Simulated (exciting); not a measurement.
## ZrB: 6 runs along one coordinate

System: ZrB (Fm-3m, 2 atoms in the cell).
Method: Kohn-Sham DFT of a periodic cell, PBEsol, all-electron LAPW+lo, shipped species files, no spin polarisation (exciting sodium).

The 6 runs differ only in the geometry, by an even scaling of the cell at fixed fractional positions. The structure derives from an entry of the Crystallography Open Database.

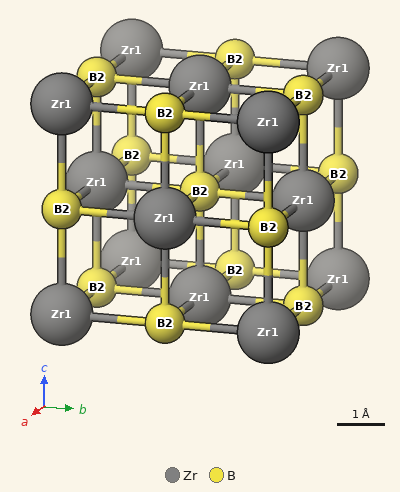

Figure 1. The structure of run 4 (ball-and-stick view of the cell 4 times as large as that of the calculation, set on its symmetry axes, seen slightly off an axis; atoms are numbered from 1 in the order of the input).

## Input of run 4
```
<input>
  <title>ZrB</title>
  <structure speciespath="./" tshift="false">
    <crystal scale="1">
      <basevect>0.000000000000 4.393613239755 4.393613239755</basevect>
      <basevect>4.393613239755 0.000000000000 4.393613239755</basevect>
      <basevect>4.393613239755 4.393613239755 0.000000000000</basevect>
    </crystal>
    <species speciesfile="Zr.xml" rmt="2.3">
      <atom coord="0.000000000000 0.000000000000 0.000000000000"/>
    </species>
    <species speciesfile="B.xml" rmt="1.45">
      <atom coord="0.500000000000 0.500000000000 0.500000000000"/>
    </species>
  </structure>
  <groundstate do="fromscratch" ngridk="10 10 10" rgkmax="7" gmaxvr="14" lmaxapw="10" lmaxmat="10" lmaxvr="8" xctype="GGA_PBE_SOL" stype="Fermi Dirac" swidth="0.00183747" nempty="14" ValenceRelativity="iora*" epsengy="1e-05" epspot="1e-05" maxscl="60" tforce="true" outputlevel="normal"/>
  <properties>
    <chargedensityplot>
      <plot3d>
        <box grid="17 17 17">
          <origin coord="0 0 0"/>
          <point coord="1 0 0"/>
          <point coord="0 1 0"/>
          <point coord="0 0 1"/>
        </box>
      </plot3d>
    </chargedensityplot>
    <elfplot>
      <plot3d>
        <box grid="17 17 17">
          <origin coord="0 0 0"/>
          <point coord="1 0 0"/>
          <point coord="0 1 0"/>
          <point coord="0 0 1"/>
        </box>
      </plot3d>
    </elfplot>
    <exccplot>
      <plot3d>
        <box grid="17 17 17">
          <origin coord="0 0 0"/>
          <point coord="1 0 0"/>
          <point coord="0 1 0"/>
          <point coord="0 0 1"/>
        </box>
      </plot3d>
    </exccplot>
  </properties>
</input>
```

Command:
```bash
OMP_NUM_THREADS=1 exciting_smp
```

Lattice vectors (Å) and fractional positions of run 4:
```
   0.000000    2.325000    2.325000
   2.325000    0.000000    2.325000
   2.325000    2.325000    0.000000
Zr  0.000000  0.000000  0.000000
B   0.500000  0.500000  0.500000
```

Run 3 has the same physical settings and fractional positions; its lattice vectors (Å) are:
```
   0.000000    2.309396    2.309396
   2.309396    0.000000    2.309396
   2.309396    2.309396    0.000000
```

## Results, with one run withheld

| run | volume per atom (Å³) | free energy per atom, from the lowest run given (meV) |
| --- | --- | --- |
| 1 | 11.814 | 282.75 |
| 2 | 12.065 | 212.65 |
| 3 | 12.317 | ? |
| 4 | 12.568 | 102.36 |
| 5 | 12.819 | 60.54 |
| 6 | 13.322 | 0.00 |

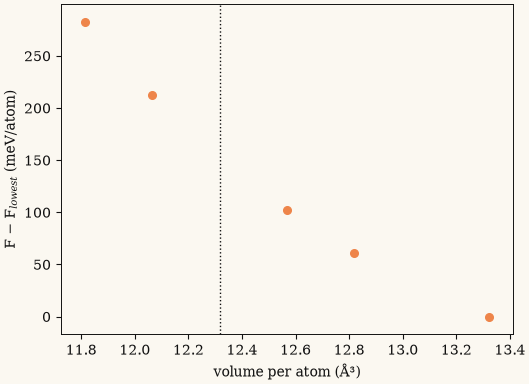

Figure 2. Free energy per atom of the runs given; the dotted line marks run 3.

Fit the runs given and predict run 3.

A cubic polynomial in V^(−2/3) (the Birch–Murnaghan form), fitted to the 5 runs given, misses them by at most 0.04 meV per atom. With x = V^(−2/3) − 0.18568 Å⁻², it reads F = 115.4 + 19444 x + 5.8206e+05 x² − 3.5988e+05 x³ (meV per atom). At run 3 it gives 152.67 meV per atom, and the run itself gives 152.81. The fit has no minimum inside this range.

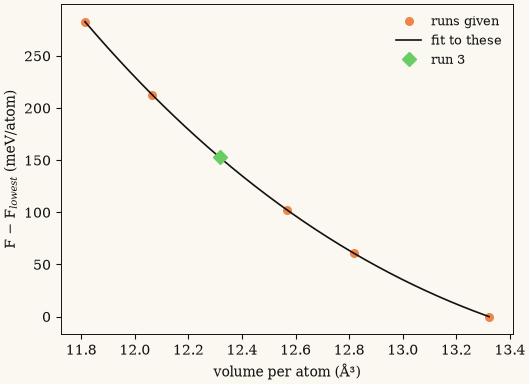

Figure 3. The fit and the withheld run.

## Some lines of the output (run 3)
```
[...]
 DOS at Fermi energy (states/Ha/cell)       :        24.89894905
 Absolute change in total energy   (target) :  0.223820E-04  ( 0.100000E-04)
 Total energy                               :     -3621.93255289
 Fermi energy                               :         0.41102015
 DOS at Fermi energy (states/Ha/cell)       :        24.89900148
 Absolute change in total energy   (target) :  0.122228E-04  ( 0.100000E-04)
 Total energy                               :     -3621.93255863
 DOS at Fermi energy (states/Ha/cell)       :        24.89898180
 Absolute change in total energy   (target) :  0.573792E-05  ( 0.100000E-04)
 Total energy                               :     -3621.93255639
 DOS at Fermi energy (states/Ha/cell)       :        24.89898938
 Absolute change in total energy   (target) :  0.224162E-05  ( 0.100000E-04)
 Total energy                               :     -3621.93255697
 DOS at Fermi energy (states/Ha/cell)       :        24.89898418
```

Wall-clock times with 2 atoms in the input: PBEsol single point, 2.9 min; PBEsol equation of state (5 runs), 2.4 to 3.1 min each. They ran on one thread of Arm Neoverse V2. The times give a sense of scale, and aren't a controlled comparison. The hosts were shared with other jobs.
